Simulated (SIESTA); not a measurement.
# Energy of TiSi₂ along an even scaling of the cell

System: TiSi₂ (Fddd, 6 atoms in the cell).
Method: Kohn-Sham DFT of a periodic cell, LDA, PseudoDojo 0.4 standard, converted to PSML, no spin polarisation (SIESTA 5.4.2).

The 7 runs differ only in the geometry, by an even scaling of the cell at fixed fractional positions. The structure derives from a Materials Project entry.

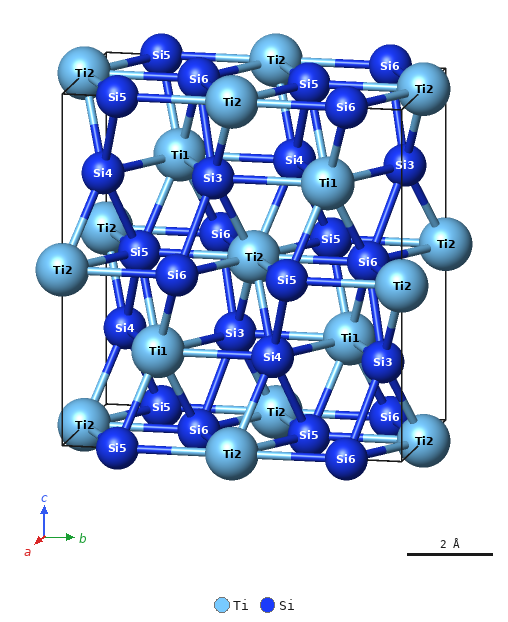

Figure 1. The structure of run 4 (ball-and-stick view of the cell 4 times as large as that of the calculation, set on its symmetry axes, seen slightly off an axis; atoms are numbered from 1 in the order of the input). An atom can appear more than once, as a periodic image.

### Input of run 4
```
SystemName                      TiSi2
SystemLabel                     TiSi2
NumberOfSpecies                 2
NumberOfAtoms                   6
%block ChemicalSpeciesLabel
  1  22 Ti
  2  14 Si
%endblock ChemicalSpeciesLabel

LatticeConstant                 1.0 Ang
%block LatticeVectors
     0.0000000000     4.1175163063     4.2628978354
     2.3895119538     0.0000000000     4.2628978354
     2.3895119538     4.1175163063     0.0000000000
%endblock LatticeVectors
AtomicCoordinatesFormat         Fractional
%block AtomicCoordinatesAndAtomicSpecies
     0.7500000000     0.7500000000     0.7500000000  1  Ti
     0.5000000000     0.5000000000     0.5000000000  1  Ti
     0.4125656100     0.0874343900     0.4125656100  2  Si
     0.0874343900     0.4125656100     0.0874343900  2  Si
     0.1625656100     0.8374343900     0.1625656100  2  Si
     0.8374343900     0.1625656100     0.8374343900  2  Si
%endblock AtomicCoordinatesAndAtomicSpecies

%block kgrid.MonkhorstPack
    5   0   0  0.0
    0   5   0  0.0
    0   0   5  0.0
%endblock kgrid.MonkhorstPack
XC.Functional                   LDA
XC.Authors                      PW92
PAO.BasisSize                   DZP
PAO.EnergyShift                 0.003 Ry
Mesh.Cutoff                     800 Ry
OccupationFunction              FD
ElectronicTemperature           0.05 eV
MaxSCFIterations                120
SCF.MustConverge                false
SCF.Mixer.Method                Pulay
SCF.Mixer.Weight                0.25
SCF.Mixer.History               8
SCF.DM.Tolerance                5.0e-05
SCF.H.Tolerance                 1.0e-03 eV
WriteForces                     true
Charge.Mulliken                 end
%block PAO.Basis
  Ti 5
  n=3 0 2
    3.157 0.000
  n=4 0 2
    8.686 0.000
  n=3 1 2
    3.575 0.000
  n=4 1 1
    8.686
  n=3 2 2
    6.229 0.000
%endblock PAO.Basis
```

Command:
```bash
siesta TiSi2.fdf > TiSi2.out 2>&1
```

Lattice vectors (Å) and fractional positions of run 4:
```
   0.000000    4.117516    4.262898
   2.389512    0.000000    4.262898
   2.389512    4.117516    0.000000
Ti  0.750000  0.750000  0.750000
Ti  0.500000  0.500000  0.500000
Si  0.412566  0.087434  0.412566
Si  0.087434  0.412566  0.087434
Si  0.162566  0.837434  0.162566
Si  0.837434  0.162566  0.837434
```

Run 3 differs from it as follows:
```diff
-     0.0000000000     4.1175163063     4.2628978354
-     2.3895119538     0.0000000000     4.2628978354
-     2.3895119538     4.1175163063     0.0000000000
+     0.0000000000     4.0898811360     4.2342869207
+     2.3734744776     0.0000000000     4.2342869207
+     2.3734744776     4.0898811360     0.0000000000
```

### Results, with one run withheld

| run | volume per atom (Å³) | free energy per atom, from the lowest run given (meV) | pressure (GPa) |
| --- | --- | --- | --- |
| 1 | 13.142 | 5.86 | 5.23 |
| 2 | 13.421 | 0.00 | 1.58 |
| 3 | 13.701 | ? | ? |
| 4 | 13.981 | 5.73 | −4.61 |
| 5 | 14.260 | 16.11 | −7.22 |
| 6 | 14.540 | 30.82 | −9.57 |
| 7 | 14.820 | 49.41 | −11.67 |

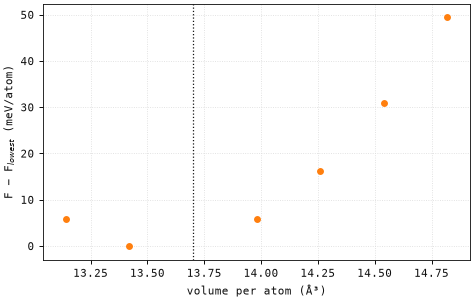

Figure 2. Free energy per atom of the runs given; the dotted line marks run 3.

What should run 3 give?

A cubic polynomial in V^(−2/3) (the Birch–Murnaghan form), fitted to the 6 runs given, misses them by at most 0.01 meV per atom. With x = V^(−2/3) − 0.17210 Å⁻², it reads F = 6.4911 − 3715.3 x + 4.8155e+05 x² + 6.3317e+05 x³ (meV per atom). At run 3 it gives 0.16 meV per atom, and the run itself gives 0.16. The slope of the fit gives a pressure −dF/dV of −1.70 GPa there, and the run prints −1.69 GPa. The fit has its minimum at 13.552 Å³ per atom, where V d²F/dV² gives 159 GPa. Cell shape and fractional positions are held, so this is the stiffness under even scaling; the relaxed bulk modulus wasn't computed.

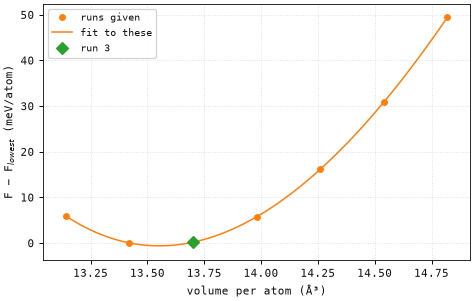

Figure 3. The fit and the withheld run.

### Some lines of the output (run 3)
```
[...]
outcell: Cell volume (Ang**3)        :     82.2064
stepf: Fermi-Dirac step function
siesta: Etot    =     -3695.811558
siesta: FreeEng =     -3695.830361
        iscf     Eharris(eV)        E_KS(eV)     FreeEng(eV)     dDmax    Ef(eV) dHmax(eV)
siesta: E_KS(eV) =            -3696.8052
siesta: E_KS - E_eggbox =     -3696.8052
siesta: Etot    =     -3696.805245
siesta: FreeEng =     -3696.825538
siesta:         Fermi =      -7.283097
siesta: Cell volume =         82.206381 Ang**3
    Orbital volume contribution        =           7.539682 eV
```

Notes: Points of doubt noted for this run: mulliken charges of long orbitals. With a small basis of atomic orbitals these values can differ much from converged plane-wave results.

Run times: 7 timed runs behind this (LDA single point; inputs of 6 atoms) took 4.1 to 5.3 min of wall time each (median 4.7 min), on one thread of Arm Neoverse V1. Launch command of the longest: `siesta < TiSi2.fdf > TiSi2.out 2>&1`. The hosts were shared with other jobs, which can slow a run.
